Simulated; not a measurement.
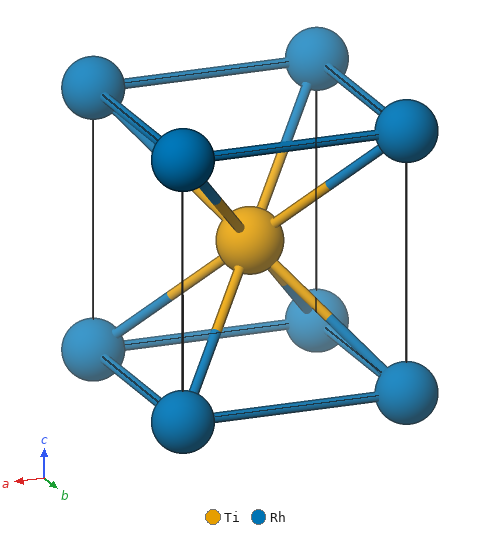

Shown here is a ball-and-stick view of the crystal, taken from a general direction. Lines trace the edges of the conventional unit cell.

Give a description of the structure.

- Chemical formula TiRh.
- Space group: P4/mmm (No. 123). Lattice: primitive tetragonal.
- It has 2 atoms to the cell (1 Ti, 1 Rh).
- Ti is linked to eight Rh and four Ti. Rh bonds to eight Ti and four Rh. Some metal-metal contacts may not be counted.
- The bonds build a three-dimensional framework.

Provenance: a structure based on an entry of the Crystallography Open Database. The cell was then strained or its atoms displaced on purpose. It was relaxed at fixed volume with DFT PBE, scalar-relativistic, plane waves, PAW.

At this level of theory the cell isn't at rest (compressed, at 13 GPa), so its distances can differ from those at equilibrium, the more so the softer the solid.

Cost: the PBE fixed-volume relaxation behind this (2 atoms in its input) took 24 s (wall time) on one thread of Intel Xeon Platinum 8488C (Sapphire Rapids). The host was shared, so the time is rough. The program was a development build.
